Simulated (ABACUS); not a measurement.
Geometry relaxation, with input and output: TlBr (part 1 of 2)

System: TlBr (Pm-3m, 2 atoms in the cell).
Method: Kohn-Sham DFT of a periodic cell, PBE, unnamed-code NC PBE, no spin polarisation (ABACUS 3.10.1).

The structure derives from an entry of the Crystallography Open Database.

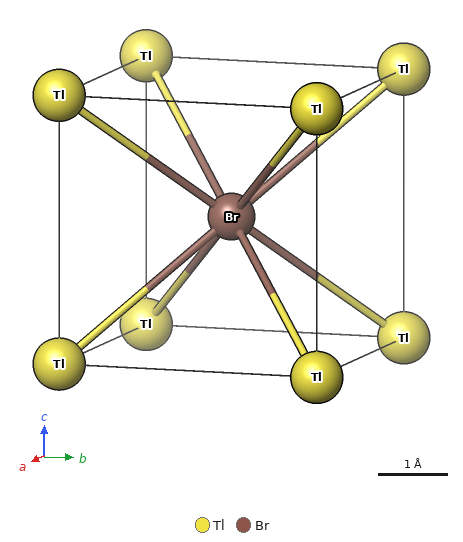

The input geometry (ball-and-stick view of the cell of the calculation, seen slightly off an axis). Near neighbours in the crystal (not all of them lie inside the picture): Tl has 8 Br at 3.45 Å; Br has 8 Tl at 3.45 Å.

**Key numbers**

```tsv
quantity	value
outcome	converged
space group (tolerance 0.01 Å)	Pm-3m (221)
electrons treated	20
free energy	−2529.7321 eV
Fermi energy	6.071 eV
gap on the k-point mesh	1.97 eV
pressure	0.03 GPa
final volume	64.50 Å³
largest force (length of the vector) at the end	under 0.001 eV/Å
final cell	a = 4.010 Å, b = 4.010 Å, c = 4.010 Å, α = 90.00°, β = 90.00°, γ = 90.00°
hardware	4 threads of Intel Xeon (Granite Rapids), 16 GiB of memory available, shared host
```

**Remarks**

Points of doubt noted for this run: home made orbitals. Spin–orbit coupling is left out, which matters for Tl.

**Input file**
```python
"""Relaxation by an ASE optimiser with ABACUS as a small file-based calculator."""
import re
import subprocess
import numpy as np
from ase.calculators.calculator import Calculator, all_changes
from ase.filters import FrechetCellFilter
from ase.io import read
from ase.optimize import BFGS
from ase.stress import full_3x3_to_voigt_6_stress
from ase.units import Bohr, GPa

atoms = read("TlBr.cif")
atoms = atoms[(-atoms.numbers).argsort(kind="stable")]  # ABACUS lists atoms element by element
pseudo = {'Tl': 'Tl.upf', 'Br': 'Br.upf'}
orbital = {'Tl': 'Tl_confined-atom_8au_3s3p3d1f.orb', 'Br': 'Br_confined-atom_7au_3s3p2d1f.orb'}
magmoms = None
kmesh = [6, 6, 6]
params = {
    'suffix': 'TlBr',
    'calculation': 'scf',
    'basis_type': 'lcao',
    'pseudo_dir': './',
    'orbital_dir': './',
    'symmetry': 1,
    'dft_functional': 'pbe',
    'ecutwfc': 100,
    'pseudo_rcut': 10,
    'nspin': 1,
    'nbands': 14,
    'ks_solver': 'genelpa',
    'smearing_method': 'fd',
    'smearing_sigma': 0.00367493,
    'scf_thr': 1e-07,
    'scf_nmax': 100,
    'mixing_type': 'broyden',
    'mixing_beta': 0.7,
    'cal_force': 1,
    'cal_stress': 1,
    'out_mul': 1,
}


def write_input(atoms):
    symbols = atoms.get_chemical_symbols()
    elements = list(dict.fromkeys(symbols))
    lines = ["ATOMIC_SPECIES"] + [f"{e} {atoms.get_masses()[symbols.index(e)]:.4f} {pseudo[e]}" for e in elements]
    if orbital:
        lines += ["", "NUMERICAL_ORBITAL"] + [orbital[e] for e in elements]
    lines += ["", "LATTICE_CONSTANT", f"{1 / Bohr:.10f}", "", "LATTICE_VECTORS"]
    lines += [" ".join(f"{x:.10f}" for x in v) for v in atoms.cell]
    lines += ["", "ATOMIC_POSITIONS", "Direct"]
    for e in elements:
        lines += ["", e, "0.0", str(symbols.count(e))]
        for i, p in enumerate(atoms.get_scaled_positions(wrap=False)):
            if symbols[i] == e:
                mag = "" if magmoms is None else " mag " + " ".join(str(x) for x in (magmoms[i] if isinstance(magmoms[i], list) else [magmoms[i]]))
                lines.append(" ".join(f"{x:.10f}" for x in p) + " 1 1 1" + mag)
    open("STRU", "w").write("\n".join(lines) + "\n")
    open("KPT", "w").write("K_POINTS\n0\nGamma\n%d %d %d 0 0 0\n" % tuple(kmesh))
    open("INPUT", "w").write("INPUT_PARAMETERS\n" + "".join(f"{k:<20s}{v}\n" for k, v in params.items()))


class Abacus(Calculator):
    implemented_properties = ["energy", "free_energy", "forces", "stress"]

    def calculate(self, atoms=None, properties=("energy",), system_changes=all_changes):
        super().calculate(atoms, properties, system_changes)
        write_input(self.atoms)
        subprocess.run(['mpirun', '-np', '4', 'abacus'], check=True)
        log = open("OUT.TlBr/running_scf.log").read()
        if "charge density convergence is achieved" not in log:
            raise RuntimeError("SCF not converged")
        rows = lambda title, n: np.array([l.split()[-3:] for l in log.split(title)[-1].split("\n")[2:2 + n]], float)
        energy = float(re.findall(r"FINAL_ETOT_IS (\S+)", log)[-1])
        stress = -rows("TOTAL-STRESS", 3) / 10 * GPa  # ABACUS prints kbar, compression positive
        self.results = dict(energy=energy, free_energy=energy, forces=rows("TOTAL-FORCE", len(self.atoms)), stress=full_3x3_to_voigt_6_stress(stress))


atoms.calc = Abacus()
opt = BFGS(FrechetCellFilter(atoms), logfile="opt.log", trajectory="relax.traj")
print("optimiser converged:", opt.run(fmax=0.02, steps=60))
```

**File TlBr.cif**
```
data_TlBr
_cell_length_a 3.98000000
_cell_length_b 3.98000000
_cell_length_c 3.98000000
_cell_angle_alpha 90.00000000
_cell_angle_beta 90.00000000
_cell_angle_gamma 90.00000000
_space_group_name_H-M_alt 'P1'
_space_group_name_Hall 'P 1'
_space_group_IT_number 1
loop_
_space_group_symop_operation_xyz
'x,y,z'
loop_
_atom_site_label
_atom_site_type_symbol
_atom_site_symmetry_multiplicity
_atom_site_Wyckoff_symbol
_atom_site_fract_x
_atom_site_fract_y
_atom_site_fract_z
_atom_site_occupancy
Tl1 Tl 1 a 0.0000000000 0.0000000000 0.0000000000 1
Br1 Br 1 a 0.5000000000 0.5000000000 0.5000000000 1
```

**File INPUT**
```
INPUT_PARAMETERS
suffix              TlBr
calculation         scf
basis_type          lcao
pseudo_dir          ./
orbital_dir         ./
symmetry            1
dft_functional      pbe
ecutwfc             100
pseudo_rcut         10
nspin               1
nbands              14
ks_solver           genelpa
smearing_method     fd
smearing_sigma      0.00367493
scf_thr             1e-07
scf_nmax            100
mixing_type         broyden
mixing_beta         0.7
cal_force           1
cal_stress          1
out_mul             1
```

**File STRU**
```
ATOMIC_SPECIES
Tl 204.3800 Tl.upf
Br 79.9040 Br.upf

NUMERICAL_ORBITAL
Tl_confined-atom_8au_3s3p3d1f.orb
Br_confined-atom_7au_3s3p2d1f.orb

LATTICE_CONSTANT
1.8897261258

LATTICE_VECTORS
4.0102907278 0.0000000000 0.0000000000
0.0000000000 4.0102907278 0.0000000000
0.0000000000 0.0000000000 4.0102907278

ATOMIC_POSITIONS
Direct

Tl
0.0
1
0.0000000000 0.0000000000 0.0000000000 1 1 1

Br
0.0
1
0.5000000000 0.5000000000 0.5000000000 1 1 1
```

**File KPT**
```
K_POINTS
0
Gamma
6 6 6 0 0 0
```

Run as:
```bash
OMP_NUM_THREADS=1 python run_abacus.py > log
```

**Output**
```
ABACUS v3.10.1

               Atomic-orbital Based Ab-initio Computation at UStc

 ------------------------------------------------------------------------------------

 READING GENERAL INFORMATION
                           global_out_dir = OUT.TlBr/
                           global_in_card = INPUT
                               pseudo_dir = ./
                              orbital_dir = ./
                                    DSIZE = 4
                                    GSIZE = 1

 READING UNITCELL INFORMATION
                                    ntype = 2
                  lattice constant (Bohr) = 1.88973
              lattice constant (Angstrom) = 1

 READING ATOM TYPE 1
                               atom label = Tl
                      L=0, number of zeta = 3
                      L=1, number of zeta = 3
                      L=2, number of zeta = 3
                      L=3, number of zeta = 1
             number of atom for this type = 1

 READING ATOM TYPE 2
                               atom label = Br
                      L=0, number of zeta = 3
                      L=1, number of zeta = 3
                      L=2, number of zeta = 2
                      L=3, number of zeta = 1
             number of atom for this type = 1

                        TOTAL ATOM NUMBER = 2
DIRECT COORDINATES
    atom                   x                   y                   z     mag                  vx                  vy                  vz
taud_Tl1            0.0000000000        0.0000000000        0.0000000000  0.0000        0.0000000000        0.0000000000        0.0000000000
taud_Br1            0.5000000000        0.5000000000        0.5000000000  0.0000        0.0000000000        0.0000000000        0.0000000000

                          Volume (Bohr^3) = 435.235
                             Volume (A^3) = 64.4951

 Lattice vectors: (Cartesian coordinate: in unit of a_0)
             +4.01029                  +0                  +0
                   +0            +4.01029                  +0
                   +0                  +0            +4.01029
 Reciprocal vectors: (Cartesian coordinate: in unit of 2 pi/a_0)
            +0.249358                  -0                  +0
                   -0           +0.249358                  -0
                   +0                  -0           +0.249358
 The esolver type has been set to : ksdft_lcao

                PAO radial cut off (Bohr) = 10

 Read in pseudopotential file is Tl.upf
                     pseudopotential type = NC
          exchange-correlation functional = PBE
                 nonlocal core correction = 1
                        valence electrons = 13
                                     lmax = 3
                           number of zeta = 3
                     number of projectors = 9
                           L of projector = 0
                           L of projector = 0
                           L of projector = 0
                           L of projector = 1
                           L of projector = 1
                           L of projector = 1
                           L of projector = 2
                           L of projector = 2
                           L of projector = 3
                PAO radial cut off (Bohr) = 10

 Read in pseudopotential file is Br.upf
                     pseudopotential type = NC
          exchange-correlation functional = PBE
                 nonlocal core correction = 1
                        valence electrons = 7
                                     lmax = 2
                           number of zeta = 2
                     number of projectors = 6
                           L of projector = 0
                           L of projector = 0
                           L of projector = 1
                           L of projector = 1
                           L of projector = 2
                           L of projector = 2
     initial pseudo atomic orbital number = 13

 SETUP THE ELECTRONS NUMBER
            electron number of element Tl = 13
      total electron number of element Tl = 13
            electron number of element Br = 7
      total electron number of element Br = 7
            AUTOSET number of electrons:  = 20
                           occupied bands = 10
                                   NLOCAL = 63
                                   NBANDS = 14
                                   NBANDS = 14
                                   NLOCAL = 63

%%%%%%%%%%%%%%%%%%%%%%%%%%%%%%%%%%%%%%%%%%%%%%%%%%%%%%%%%%%%%%%%%%%%%%%%%%%%%%%%%%%%%%%%%%%%%%%%%%%%%%%%%%
 Warning: the number of valence electrons in pseudopotential > 3 for Tl: [Xe] 4f14 5d10 6s2 6p1
 Pseudopotentials with additional electrons can yield (more) accurate outcomes, but may be less efficient.
 If you're confident that your chosen pseudopotential is appropriate, you can safely ignore this warning.
%%%%%%%%%%%%%%%%%%%%%%%%%%%%%%%%%%%%%%%%%%%%%%%%%%%%%%%%%%%%%%%%%%%%%%%%%%%%%%%%%%%%%%%%%%%%%%%%%%%%%%%%%%

 SETUP THE PLANE WAVE BASIS
 energy cutoff for charge/potential (unit:Ry) = 400
            fft grid for charge/potential = [ 50, 50, 50 ]
                        fft grid division = [ 5, 5, 5 ]
        big fft grid for charge/potential = [ 10, 10, 10 ]
                                     nbxx = 300
                                     nrxx = 37500

 SETUP PLANE WAVES FOR CHARGE/POTENTIAL
                    number of plane waves = 58701
                         number of sticks = 1829

 PARALLEL PW FOR CHARGE/POTENTIAL
     PROC   COLUMNS(POT)             PW
        1            457          14675
        2            457          14675
        3            458          14676
        4            457          14675
 --------------- sum -------------------
        4           1829          58701
                            number of |g| = 480
                                  max |g| = 36.1264
                                  min |g| = 0.0621797

----------- Double Check Mixing Parameters Begin ------------
mixing_type: broyden
mixing_beta: 0.7
mixing_gg0: 1
mixing_gg0_min: 0.1
mixing_ndim: 8
----------- Double Check Mixing Parameters End ------------

 LATTICE VECTORS: (CARTESIAN COORDINATE: IN UNIT OF A0)
             +4.01029                  +0                  +0
                   +0            +4.01029                  +0
                   +0                  +0            +4.01029
                       right hand lattice = 1
                                   NORM_A = 4.01029
                                   NORM_B = 4.01029
                                   NORM_C = 4.01029
                           ALPHA (DEGREE) = 90
                           BETA  (DEGREE) = 90
                           GAMMA (DEGREE) = 90

 The lattice vectors have been changed (STRU_SIMPLE.cif)

(for optimal symmetric configuration:)
                             BRAVAIS TYPE = 1
                     BRAVAIS LATTICE NAME = 01. Cubic P (simple)
                                    ibrav = 1
                                    IBRAV = 1
                                  BRAVAIS = SIMPLE CUBIC
                       LATTICE CONSTANT A = 4.01029
Original cell was already a primitive cell.
                        ROTATION MATRICES = 48
              PURE POINT GROUP OPERATIONS = 48
                   SPACE GROUP OPERATIONS = 48
                              POINT GROUP = O_h
               POINT GROUP IN SPACE GROUP = O_h

 SETUP K-POINTS
                                    nspin = 1
                   Input type of k points = Monkhorst-Pack(Gamma)
                                   nkstot = 216
                       right hand lattice = 1
(for reciprocal lattice: )
                             BRAVAIS TYPE = 1
                     BRAVAIS LATTICE NAME = 01. Cubic P (simple)
                                    ibrav = 1
                       right hand lattice = 1
(for k-lattice: )
                             BRAVAIS TYPE = 1
                     BRAVAIS LATTICE NAME = 01. Cubic P (simple)
                                    ibrav = 1
                       right hand lattice = 1
                        ROTATION MATRICES = 48
                               nkstot_ibz = 20
K-POINTS REDUCTION ACCORDING TO SYMMETRY
     IBZ    DIRECT_X    DIRECT_Y    DIRECT_Z  WEIGHT  ibz2bz
       1  0.00000000  0.00000000  0.00000000  0.0046       0
       2  0.16666667  0.00000000  0.00000000  0.0278       1
       3  0.33333333  0.00000000  0.00000000  0.0278       2
       4  0.50000000  0.00000000  0.00000000  0.0139       3
       5  0.16666667  0.16666667  0.00000000  0.0556       7
       6  0.33333333  0.16666667  0.00000000  0.1111       8
       7  0.50000000  0.16666667  0.00000000  0.0556       9
       8  0.33333333  0.33333333  0.00000000  0.0556      14
       9  0.50000000  0.33333333  0.00000000  0.0556      15
      10  0.50000000  0.50000000  0.00000000  0.0139      21
      11  0.16666667  0.16666667  0.16666667  0.0370      43
      12  0.33333333  0.16666667  0.16666667  0.1111      44
      13  0.50000000  0.16666667  0.16666667  0.0556      45
      14  0.33333333  0.33333333  0.16666667  0.1111      50
      15  0.50000000  0.33333333  0.16666667  0.1111      51
      16  0.50000000  0.50000000  0.16666667  0.0278      57
      17  0.33333333  0.33333333  0.33333333  0.0370      86
      18  0.50000000  0.33333333  0.33333333  0.0556      87
      19  0.50000000  0.50000000  0.33333333  0.0278      93
      20  0.50000000  0.50000000  0.50000000  0.0046     129

                               nkstot now = 20
[... K-POINTS DIRECT COORDINATES: 20 rows ...]

           k-point number in this process = 20
       minimum distributed K point number = 20
[... stars of the k points ...]

[... K-POINTS CARTESIAN COORDINATES: 20 rows ...]

[... K-POINTS DIRECT COORDINATES: 20 rows ...]

 SETUP PLANE WAVES FOR WAVE FUNCTIONS
     energy cutoff for wavefunc (unit:Ry) = 100
              fft grid for wave functions = [ 50, 50, 50 ]
                    number of plane waves = 9045
                         number of sticks = 517

 PARALLEL PW FOR WAVE FUNCTIONS
     PROC   COLUMNS(POT)             PW
        1            129           2261
        2            129           2261
        3            129           2261
        4            130           2262
 --------------- sum -------------------
        4            517           9045

 SET NONLOCAL PSEUDOPOTENTIAL PROJECTORS
 SET NONLOCAL PSEUDOPOTENTIAL PROJECTORS
 max number of nonlocal projetors among all species is 9

 -------------------------------------------
 SELF-CONSISTENT
 -------------------------------------------

 SETUP SEARCHING RADIUS FOR PROGRAM TO SEARCH ADJACENT ATOMS
                  longest orb rcut (Bohr) = 8
   longest nonlocal projector rcut (Bohr) = 2.7
                     search radius (Bohr) = 21.4
              searching radius is (Bohr)) = 21.4
         searching radius unit is (Bohr)) = 1.89
                         PeriodicBoundary = 1
                        Radius(unit:lat0) = 11.3
                                   glayer = [ 4, 4, 4 ]
                             glayer_minus = [ 3, 3, 3 ]

Find the coordinate range of the input atom(unit:lat0).
                                  min_tau = [ -12, -12, -12 ]
                                  max_tau = [ 14, 14, 14 ]
                                BoxNumber = [ 7, 7, 7 ]

 SETUP EXTENDED REAL SPACE GRID FOR GRID INTEGRATION
                          real space grid = [ 50, 50, 50 ]
                 big cell numbers in grid = [ 10, 10, 10 ]
             meshcell numbers in big cell = [ 5, 5, 5 ]
                        extended fft grid = [ 11, 11, 11 ]
                dimension of extened grid = [ 33, 33, 33 ]
                            UnitCellTotal = 125
              Atom number in sub-FFT-grid = 2
    Local orbitals number in sub-FFT-grid = 63
                                ParaV.nnr = 33282
                                 init_chg = atomic

 LCAO ALGORITHM --------------- ION=   1  ELEC=   1--------------------------------

 Density error is 0.0484530572667
----------------------------------------------------------
     Energy           Rydberg                 eV
----------------------------------------------------------
 E_KohnSham     -185.9153082374      -2529.5075374544
 E_Harris       -186.3783143057      -2535.8070581928
 E_Fermi        0.4417159595         6.0098539464
----------------------------------------------------------

 LCAO ALGORITHM --------------- ION=   1  ELEC=   2--------------------------------

 Density error is 0.0194702218118
----------------------------------------------------------
     Energy           Rydberg                 eV
----------------------------------------------------------
 E_KohnSham     -185.9312639694      -2529.7246263253
 E_Harris       -185.9114284426      -2529.4547501382
 E_Fermi        0.4479710328         6.0949585849
----------------------------------------------------------

 LCAO ALGORITHM --------------- ION=   1  ELEC=   3--------------------------------

 Density error is 0.00850586497566
----------------------------------------------------------
     Energy           Rydberg                 eV
----------------------------------------------------------
 E_KohnSham     -185.9317919038      -2529.7318092423
 E_Harris       -185.9539397140      -2530.0331456595
 E_Fermi        0.4453301451         6.0590274644
```
